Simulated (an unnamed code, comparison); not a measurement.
System: Ni₂Si (orthorhombic Pnma), space group Pnma (No. 62).

Method: density functional and related methods for the ideal system with static nuclei, beside a published experiment (unnamed code).

The measurement: diffraction, literature.

Settings: LDA: 420 eV, k mesh 8×10×6, own relaxed cell; PBE: 420 eV, k mesh 8×10×6, own relaxed cell; PBE+D3(BJ): 420 eV, k mesh 8×10×6, own relaxed cell; PBEsol: 420 eV, k mesh 8×10×6, own relaxed cell; r2SCAN: 500 eV, k mesh 8×10×6, own relaxed cell.

What does the calculation give for the lattice constant a (Pnma, standard setting) by several levels of theory beside the measured value? The cases: LDA; PBE; PBE+D3(BJ); PBEsol; r2SCAN.

The measured value is 4.992 Å. Nearest: PBE. From nearest to farthest: PBE 5.022 (+0.6 %); r2SCAN 4.939 (−1.1 %); PBE+D3(BJ) 4.919 (−1.5 %); PBEsol 4.916 (−1.5 %); LDA 4.875 (−2.3 %) (values in Å). The measurement lies within the span of the levels: LDA falls short and PBE overshoots, the usual pattern of over- and underbinding.

```csv
source,lattice constant (Å)
LDA,4.875
PBE,5.022
PBE+D3(BJ),4.919
PBEsol,4.916
r2SCAN,4.939
measured,4.992
```

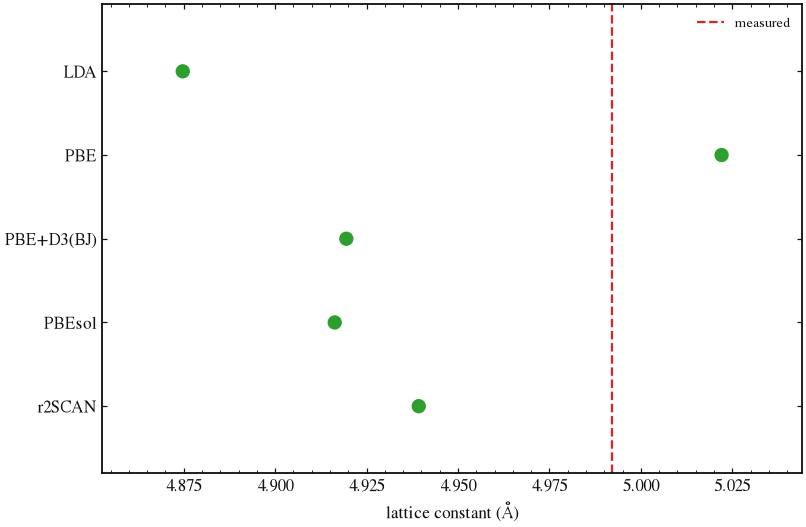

Caveats: measured value quoted from an earlier experiment; about the measurement: literature experimental value used as calculation input; about the measurement and the calculation: same lattice constant in the same Pnma setting; an experimental diffraction value quoted from the literature, set beside the static computed one.

Wall times with 12 atoms in the input, where recorded: PBE single point, 12 s; PBE cell relaxation, 3.7 min; PBE+D3(BJ) cell relaxation, 4.2 min; LDA cell relaxation, 4.3 min; PBEsol cell relaxation, 4.8 min; r2SCAN cell relaxation, 11 min. They ran on 4 threads of Intel Xeon at 2.5 GHz (Skylake/Cascade Lake). This isn't a like-for-like benchmark. The hosts were shared, and the unnamed code was a development build.
